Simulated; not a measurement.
**Geometry relaxation, with input and output: Ta12C (part 2 of 2)**

Ta12C (slab, 13 atoms in the cell); DFT PBE, scalar-relativistic, plane waves, PAW, PAW set soft_1, no spin polarisation; cutoff 420 eV, 5×5×1 k-mesh, Gaussian smearing of 0.1 eV. The structure derives from an entry of the Crystallography Open Database. The input holds or restrains some coordinates.

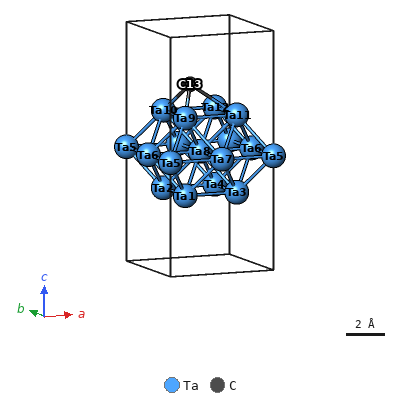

*The geometry at step 3 of the log (ball-and-stick view of the cell of the calculation, with the vacuum cut short, seen slightly off an axis; atoms are numbered from 1 in the order of the input).*

Output, continued
```
  k-point 0: bands = ["-65.4107", "-65.4018", "-65.3413", "-65.3132", "-65.2939", "-65.2629", "-65.2304", "-65.0421", "-65.0213", "-65.0132", "-64.9867", "-64.2623", "-32.1715", "-32.1485", "-32.1364", "-32.1348", "-32.0664", "-32.0579", "-32.0540", "-31.9983", "-31.9970", "-31.9246", "-31.8991", "-31.8917", "-31.8885", "-31.8561", "-31.7343", "-31.6233", "-31.6213", "-31.5693", "-31.5407", "-31.5343", "-31.5310", "-31.4840", "-31.4829", "-31.4158", "-31.4157", "-31.4083", "-31.3517", "-31.3428", "-31.3371", "-31.2519", "-31.2342", "-31.2291", "-31.2099", "-30.8344", "-30.8005", "-30.7793", "-5.7734", "-4.4450", "-2.4184", "-1.6196", "-1.6020", "-1.5843", "-1.2702", "-1.2342", "-1.1439", "-0.9652", "-0.4199", "-0.3261", "-0.1909", "-0.1366", "-0.1107", "0.0571", "0.7442", "1.1040", "1.1143", "1.6027", "1.6715", "1.7221", "1.8982", "2.0599", "2.0915", "2.2576", "2.2592", "2.3921", "2.4250", "2.4619", "2.5793", "2.9093", "3.1742", "3.1798", "3.2595", "3.3050", "3.3116", "3.3213", "3.4058", "3.5300", "3.6179", "4.1441", "4.3285", "4.4166", "4.5446", "4.6391", "4.9189", "4.9580"]
  k-point 1: bands = ["-65.4094", "-65.4020", "-65.3424", "-65.3107", "-65.2943", "-65.2638", "-65.2318", "-65.0399", "-65.0217", "-65.0124", "-64.9893", "-64.2624", "-32.1530", "-32.1312", "-32.1204", "-32.0989", "-32.0525", "-32.0420", "-32.0259", "-32.0008", "-31.9541", "-31.9274", "-31.9069", "-31.8948", "-31.8616", "-31.8575", "-31.7520", "-31.6195", "-31.5992", "-31.5823", "-31.5621", "-31.5578", "-31.5313", "-31.5275", "-31.4809", "-31.4533", "-31.4242", "-31.3991", "-31.3458", "-31.3365", "-31.3323", "-31.2881", "-31.2725", "-31.2367", "-31.2175", "-30.8404", "-30.8110", "-30.7821", "-5.7276", "-4.2387", "-2.2312", "-1.9291", "-1.4060", "-1.3488", "-1.2308", "-1.0579", "-0.9679", "-0.8315", "-0.3182", "-0.2480", "-0.0908", "-0.0615", "0.0086", "0.2612", "0.8316", "1.0176", "1.1925", "1.3582", "1.4606", "1.5933", "1.7045", "1.8337", "2.0377", "2.2449", "2.3237", "2.4363", "2.5059", "2.5848", "2.6799", "2.7134", "2.8373", "2.9127", "3.1567", "3.3141", "3.3953", "3.4209", "3.4775", "3.6154", "3.6772", "3.7957", "4.1645", "4.2638", "4.5374", "4.6490", "4.6737", "4.8804"]
  k-point 2: bands = ["-65.4069", "-65.4026", "-65.3442", "-65.3046", "-65.2971", "-65.2648", "-65.2342", "-65.0345", "-65.0258", "-65.0078", "-64.9952", "-64.2625", "-32.1128", "-32.0980", "-32.0875", "-32.0631", "-32.0263", "-32.0104", "-32.0071", "-31.9812", "-31.9373", "-31.9229", "-31.8653", "-31.8503", "-31.8350", "-31.7997", "-31.7509", "-31.7122", "-31.7063", "-31.6365", "-31.5605", "-31.5312", "-31.5223", "-31.5144", "-31.4830", "-31.4714", "-31.4431", "-31.4014", "-31.3845", "-31.3790", "-31.3553", "-31.3236", "-31.3203", "-31.2401", "-31.2162", "-30.8655", "-30.8180", "-30.7825", "-5.6609", "-3.6404", "-2.7644", "-1.7755", "-1.3335", "-0.8919", "-0.7888", "-0.6171", "-0.5679", "-0.5076", "-0.4149", "-0.1137", "-0.0726", "0.2549", "0.2910", "0.6486", "0.7945", "0.8614", "0.9416", "1.0395", "1.2423", "1.4307", "1.6858", "1.8304", "1.9061", "2.0725", "2.1324", "2.1715", "2.3618", "2.4504", "2.6729", "2.7654", "2.9401", "3.0074", "3.0993", "3.2118", "3.3121", "3.4378", "3.6147", "3.6453", "3.6998", "3.7693", "3.8569", "3.9391", "4.0769", "4.2792", "4.3868", "4.4004"]
  k-point 8: bands = ["-65.4034", "-65.4025", "-65.3476", "-65.2975", "-65.2948", "-65.2708", "-65.2376", "-65.0261", "-65.0203", "-65.0148", "-65.0023", "-64.2626", "-32.0684", "-32.0629", "-32.0176", "-31.9601", "-31.9565", "-31.9314", "-31.9187", "-31.9020", "-31.8832", "-31.8668", "-31.8474", "-31.8343", "-31.8221", "-31.7964", "-31.7794", "-31.7346", "-31.7274", "-31.6747", "-31.6674", "-31.6576", "-31.6477", "-31.5354", "-31.5015", "-31.4828", "-31.4550", "-31.4119", "-31.3854", "-31.3764", "-31.3571", "-31.3464", "-31.3275", "-31.3232", "-31.2986", "-30.8677", "-30.8559", "-30.7921", "-5.6043", "-2.7899", "-2.0079", "-1.9493", "-1.3368", "-0.9189", "-0.5203", "-0.3561", "-0.0510", "0.1525", "0.1668", "0.4249", "0.4747", "0.6588", "0.7079", "0.7625", "0.8195", "0.9046", "1.1557", "1.1747", "1.2227", "1.2490", "1.3491", "1.6174", "1.6633", "1.7212", "1.8458", "1.9938", "2.0248", "2.2601", "2.5630", "2.5983", "2.7915", "2.9294", "2.9567", "3.0394", "3.1416", "3.1982", "3.2189", "3.2338", "3.5319", "3.6407", "3.6679", "3.6895", "3.7764", "4.1239", "4.1773", "4.1993"]
--- Relaxed structure (4 steps of the walk, 4 accepted, 0 SCFs on fresh bases) ---
  F+E_penalty+E_count = -119432.79146688 eV   max|allowed force component| = 8.954e-4 eV/Å
  atoms:
    - { symbol: Ta, position: [0.25, 0.25, 0.2032997296] }
    - { symbol: Ta, position: [0.25, 0.75, 0.2032997296] }
    - { symbol: Ta, position: [0.75, 0.25, 0.2032997296] }
    - { symbol: Ta, position: [0.75, 0.75, 0.2032997296] }
    - { symbol: Ta, position: [0.0, 0.0, 0.3094166865] }
    - { symbol: Ta, position: [0.0, 0.5, 0.3094166865] }
    - { symbol: Ta, position: [0.5, 0.0, 0.3094166865] }
    - { symbol: Ta, position: [0.5, 0.5, 0.3094166865] }
    - { symbol: Ta, position: [0.25, 0.25, 0.4155132774] }
    - { symbol: Ta, position: [0.25, 0.75, 0.4155132774] }
    - { symbol: Ta, position: [0.75, 0.25, 0.4155132774] }
    - { symbol: Ta, position: [0.75, 0.75, 0.4155132774] }
    - { symbol: C, position: [0.33333333330000003, 0.33333333330000003, 0.5037572424584167] }
```

Trajectory as extended XYZ (Å, eV, eV/Å), 4 frames, from step=1 to step=4
```
13
Lattice="5.9724 0.0000 0.0000 0.0000 5.9724 0.0000 0.0000 0.0000 19.6754" Properties=species:S:1:pos:R:3:forces:R:3 step=1 energy=-119432.65715
Ta    1.4931    1.4931    4.0000    0.0200   0.0200   0.4173
Ta    1.4931    4.4793    4.0000    0.0180   0.0251   0.1128
Ta    4.4793    1.4931    4.0000    0.0251   0.0180   0.1128
Ta    4.4793    4.4793    4.0000   -0.0335  -0.0335  -0.1118
Ta    0.0000    0.0000    6.0879    0.1248   0.1248  -0.2110
Ta    0.0000    2.9862    6.0879   -0.2057   0.1749  -0.2681
Ta    2.9862    0.0000    6.0879    0.1749  -0.2057  -0.2681
Ta    2.9862    2.9862    6.0879    0.2048   0.2048  -0.3651
Ta    1.4931    1.4931    8.1754    0.4272   0.4272   1.7657
Ta    1.4931    4.4793    8.1754   -0.0388  -0.8616   0.5257
Ta    4.4793    1.4931    8.1754   -0.8616  -0.0388   0.5257
Ta    4.4793    4.4793    8.1754   -0.0519  -0.0519  -0.2584
C     1.9908    1.9908   10.0354    0.1965   0.1965  -1.9791
13
Lattice="5.9724 0.0000 0.0000 0.0000 5.9724 0.0000 0.0000 0.0000 19.6754" Properties=species:S:1:pos:R:3:forces:R:3 step=2 energy=-119432.78749
Ta    1.4931    1.4931    4.0000    0.0253   0.0253   0.4363
Ta    1.4931    4.4793    4.0000    0.0145   0.0307   0.1235
Ta    4.4793    1.4931    4.0000    0.0307   0.0145   0.1235
Ta    4.4793    4.4793    4.0000   -0.0309  -0.0309  -0.1027
Ta    0.0000    0.0000    6.0879    0.1548   0.1548  -0.2132
Ta    0.0000    2.9862    6.0879   -0.2168   0.1989  -0.2725
Ta    2.9862    0.0000    6.0879    0.1989  -0.2168  -0.2725
Ta    2.9862    2.9862    6.0879    0.2151   0.2151  -0.4223
Ta    1.4931    1.4931    8.1754   -0.0686  -0.0686   0.2218
Ta    1.4931    4.4793    8.1754   -0.0166  -0.9262   0.5453
Ta    4.4793    1.4931    8.1754   -0.9262  -0.0166   0.5453
Ta    4.4793    4.4793    8.1754   -0.0621  -0.0621  -0.3100
C     1.9908    1.9908    9.9314    0.6825   0.6825  -0.3994
13
Lattice="5.9724 0.0000 0.0000 0.0000 5.9724 0.0000 0.0000 0.0000 19.6754" Properties=species:S:1:pos:R:3:forces:R:3 step=3 energy=-119432.79140
Ta    1.4931    1.4931    4.0000    0.0269   0.0269   0.4408
Ta    1.4931    4.4793    4.0000    0.0144   0.0314   0.1252
Ta    4.4793    1.4931    4.0000    0.0314   0.0144   0.1252
Ta    4.4793    4.4793    4.0000   -0.0308  -0.0308  -0.1010
Ta    0.0000    0.0000    6.0879    0.1623   0.1623  -0.2117
Ta    0.0000    2.9862    6.0879   -0.2180   0.2028  -0.2727
Ta    2.9862    0.0000    6.0879    0.2028  -0.2180  -0.2727
Ta    2.9862    2.9862    6.0879    0.2166   0.2166  -0.4346
Ta    1.4931    1.4931    8.1754   -0.2146  -0.2146  -0.2212
Ta    1.4931    4.4793    8.1754   -0.0098  -0.9394   0.5454
Ta    4.4793    1.4931    8.1754   -0.9394  -0.0098   0.5454
Ta    4.4793    4.4793    8.1754   -0.0650  -0.0650  -0.3201
C     1.9908    1.9908    9.9091    0.8234   0.8234   0.0534
13
Lattice="5.9724 0.0000 0.0000 0.0000 5.9724 0.0000 0.0000 0.0000 19.6754" Properties=species:S:1:pos:R:3:forces:R:3 step=4 energy=-119432.79147
Ta    1.4931    1.4931    4.0000    0.0267   0.0267   0.4406
Ta    1.4931    4.4793    4.0000    0.0145   0.0312   0.1248
Ta    4.4793    1.4931    4.0000    0.0312   0.0145   0.1248
Ta    4.4793    4.4793    4.0000   -0.0309  -0.0309  -0.1014
Ta    0.0000    0.0000    6.0879    0.1618   0.1618  -0.2118
Ta    0.0000    2.9862    6.0879   -0.2175   0.2020  -0.2726
Ta    2.9862    0.0000    6.0879    0.2020  -0.2175  -0.2726
Ta    2.9862    2.9862    6.0879    0.2161   0.2161  -0.4333
Ta    1.4931    1.4931    8.1754   -0.1977  -0.1977  -0.1703
Ta    1.4931    4.4793    8.1754   -0.0106  -0.9377   0.5449
Ta    4.4793    1.4931    8.1754   -0.9377  -0.0106   0.5449
Ta    4.4793    4.4793    8.1754   -0.0647  -0.0647  -0.3190
C     1.9908    1.9908    9.9116    0.8068   0.8068   0.0009
```

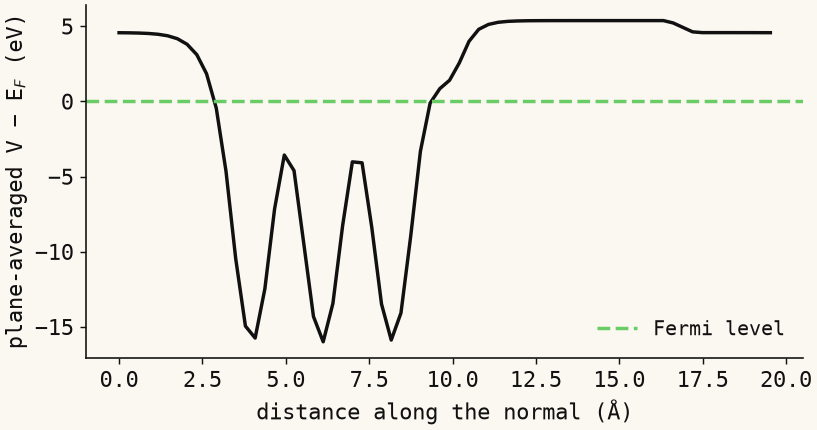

*Plane average of the electrostatic potential energy of an electron across the cell, from the Fermi level.*

The vacuum level lies 5.38 eV above the Fermi level on the upper side and 4.58 eV on the lower.

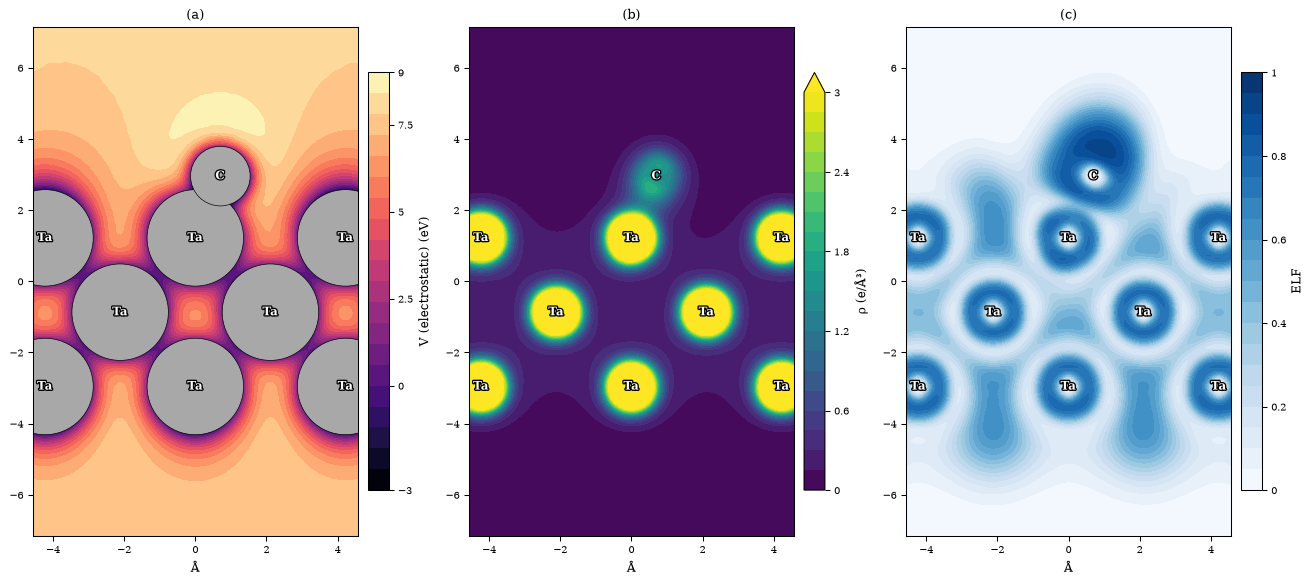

*(a) electrostatic potential energy of an electron; (b) valence charge density (pseudo); (c) electron localisation function on the (11̄0) plane of the calculation cell, a cut from vacuum to vacuum. Grey discs, where drawn, cover atomic cores.*

Atoms in the plane: Ta and C. Ta–C (1.87 Å): ρ is about 1.4 e/Å³ halfway; the ELF peaks at about 0.80 in the valence shell of C, 0.6 Å from its nucleus, and drops to about 0.45 between the two atoms. Ta–Ta (2.97 Å): ρ at the midpoint is about 0.25 e/Å³; the ELF is about 0.25 at the midpoint (no shared electron pair). The density dies away to nearly zero in the vacuum. The strong features right at Ta lie inside the PAW spheres (semicore, d or f shells) and say nothing about bonding. The plotted fields are those of the smooth pseudo-waves, so they aren't physical inside the PAW spheres.

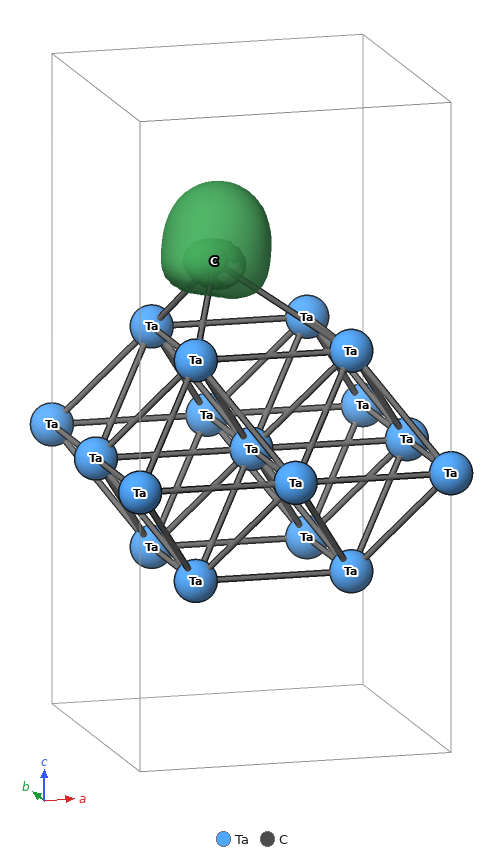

*Isosurface of the ELF at 0.75 (green), seen slightly off an axis. Only the valence region is drawn (cores and ρ < 0.01 e/Å³ removed). Sticks mark near contacts.*

Counts are for one cell; the picture repeats the cell along the surface. Along the contacts the grid gives the following. Ta–C (1.87 Å): the ELF peaks at about 0.80 in the valence shell of C, 0.6 Å from its nucleus, and drops to about 0.45 between the two atoms. Ta–Ta (2.97 Å): the ELF is about 0.25 at the midpoint; no shared electron pair.

The run was set up as follows.

Input file
```yaml
crystal:
  lattice:
    - [5.9723607044, 0.0, 0.0]
    - [0.0, 5.9723607044, 0.0]
    - [0.0, 0.0, 19.6753827862]
  atoms:
    - { symbol: Ta, position: [0.25, 0.25, 0.2032997296] }
    - { symbol: Ta, position: [0.25, 0.75, 0.2032997296] }
    - { symbol: Ta, position: [0.75, 0.25, 0.2032997296] }
    - { symbol: Ta, position: [0.75, 0.75, 0.2032997296] }
    - { symbol: Ta, position: [0.0, 0.0, 0.3094166865] }
    - { symbol: Ta, position: [0.0, 0.5, 0.3094166865] }
    - { symbol: Ta, position: [0.5, 0.0, 0.3094166865] }
    - { symbol: Ta, position: [0.5, 0.5, 0.3094166865] }
    - { symbol: Ta, position: [0.25, 0.25, 0.4155132774] }
    - { symbol: Ta, position: [0.25, 0.75, 0.4155132774] }
    - { symbol: Ta, position: [0.75, 0.25, 0.4155132774] }
    - { symbol: Ta, position: [0.75, 0.75, 0.4155132774] }
    - { symbol: C, position: [0.3333333333, 0.3333333333, 0.5100476517] }
basis:
  ecutwfc: 420
kpoints:
  mp_grid: { grid: [5, 5, 1] }
hamiltonian:
  xc: pbe
  pseudopotentials: { kind: paw, paw: { folder: soft_1 } }
scf:
  occupations: { method: gaussian, width: 0.1 }
output:
  forces: true
  eigenvalues: true
  write_density: true
  write_potential: true
  elf: true
  volumetric_format: npy
relax:
  adjacent_minimum: "off"
  f_tol: 0.025
  max_steps: 16
  constraints:
    - { sites: [0, 1, 2, 3, 4, 5, 6, 7, 8, 9, 10, 11] }
    - { sites: [12], fix: xy }
efield:
  axis: 3
  dipole_correction: true
  ramp_width: 0.04
```

Launched with:
```bash
dft run input.yaml --threads 4 --pin off --max-ram 12288MiB --backend cpu --events-out ev --progress --plain --runs-dir out
```

Results in brief

| quantity | value |
| --- | --- |
| outcome | converged under the restraints of the input |
| electrons treated | 160 |
| free energy | −119432.7915 eV |
| work function, top face | 5.38 eV |
| work function, bottom face | 4.58 eV |
| Fermi energy | 2.796 eV |
| gap on the k-point mesh | none (metallic) |
| final volume | 701.80 Å³ |
| work function (upper face) | 5.38 eV |
| largest force (length of the vector) at the end, held atoms and coordinates included | 1.141 eV/Å |
| hardware | 4 threads of Intel Xeon @ 2.50GHz (Skylake/Cascade Lake), 64 GiB of memory available, shared host |
| wall time | 64 s (CPU time 4.1 min) |
| peak memory | 1.7 GiB |

Remarks

The program warns: the exchange-correlation potential is rough where the density is thin. Spin–orbit coupling is left out, which matters for Ta.
